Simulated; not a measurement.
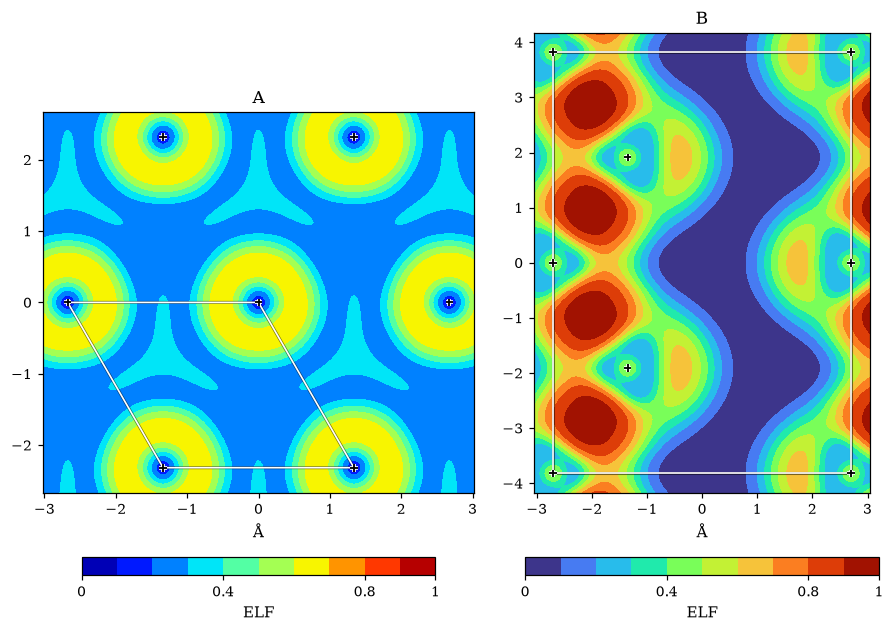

The ELF of 2 systems, each on a plane through atoms (crosses mark nuclei in the plane).

Level of theory: DFT LDA, scalar-relativistic, plane waves, PAW.

System 1: Ru, the (001) plane of the conventional cell. Space group P6₃/mmc; a cell that goes back to a database of computed crystals (as listed there, or changed since), not necessarily the ambient phase; computed without spin polarisation.

```
Ru
1.0
     2.67389    0.00000    0.00000
    -1.33694    2.31565    0.00000
     0.00000    0.00000    4.22640
Ru
2
Direct
  0.33333 0.66667 0.25000
  0.66667 0.33333 0.75000
```

System 2: Si, the (101) plane of the conventional cell. Space group Fd-3m; a cell that goes back to a database of computed crystals (as listed there, or changed since), not necessarily the ambient phase.

Question: Match each panel to its system.

Answer: Panel A is system 1, Ru: the plane holds Ru. Ru–Ru (2.67 Å): the ELF is about 0.30 at the midpoint. Panel B is system 2, Si: the plane holds Si. Si–Si (2.34 Å): the ELF peaks at about 0.95 between the atoms: a covalent bond.

Of two timed runs behind this (LDA cell relaxation; inputs of 2 atoms), the shorter needed 0.52 s of wall time and the longer 5.9 s, on 4 to 8 threads of AMD EPYC 9R45 (Zen 5) or Arm Neoverse V2. The hosts were shared, and the program was a development build.
